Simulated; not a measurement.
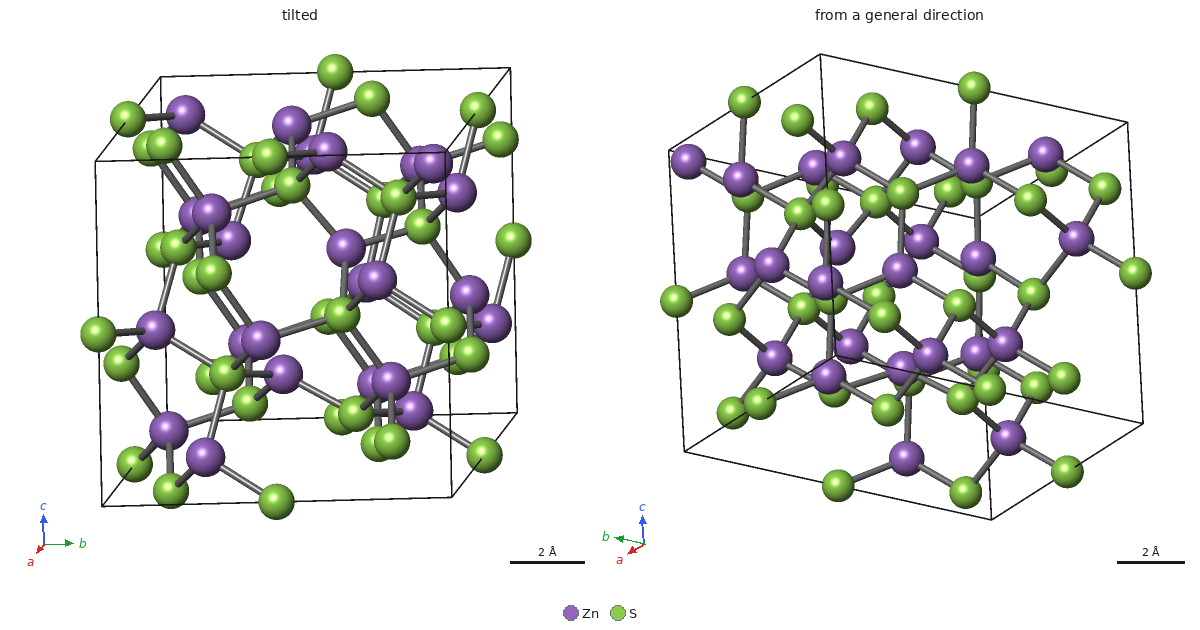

Drawn in the ball-and-stick manner and seen slightly off an axis and from a general direction. Thin lines show the supercell, with boundary atoms drawn in all their periodic places. The host is ZnS, in a cell of 48 sites, and the cell carries a charge of +1.

### Identify the point defect.

A sulfur vacancy. Around the empty site lie four Zn at about 2.5 to 2.7 Å.

Computed with DFT PBE, scalar-relativistic, plane waves, PAW. Settings: plane-wave cutoff 420 eV, 2×2×2 k-mesh, Gaussian smearing of 0.01 eV, collinear spins.

### Does the calculation give a net moment?

Yes, a net moment of 1.0 μB per cell in this solution.

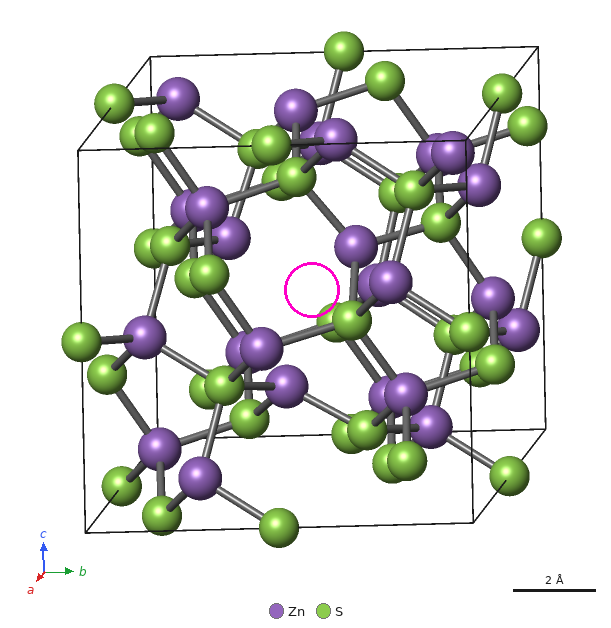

The same cell with a ring at the defect's site.

The atoms were relaxed in the host's cell with DFT PBE, scalar-relativistic, plane waves, PAW.

Time and hardware: the PBE relaxation behind this (47 atoms in its input) took 2.5 min on 4 threads of Intel Xeon Platinum 8259CL (Skylake/Cascade Lake), with a peak memory of 4.6 GiB. The machine was shared, so the time is rough. The program was a development build.
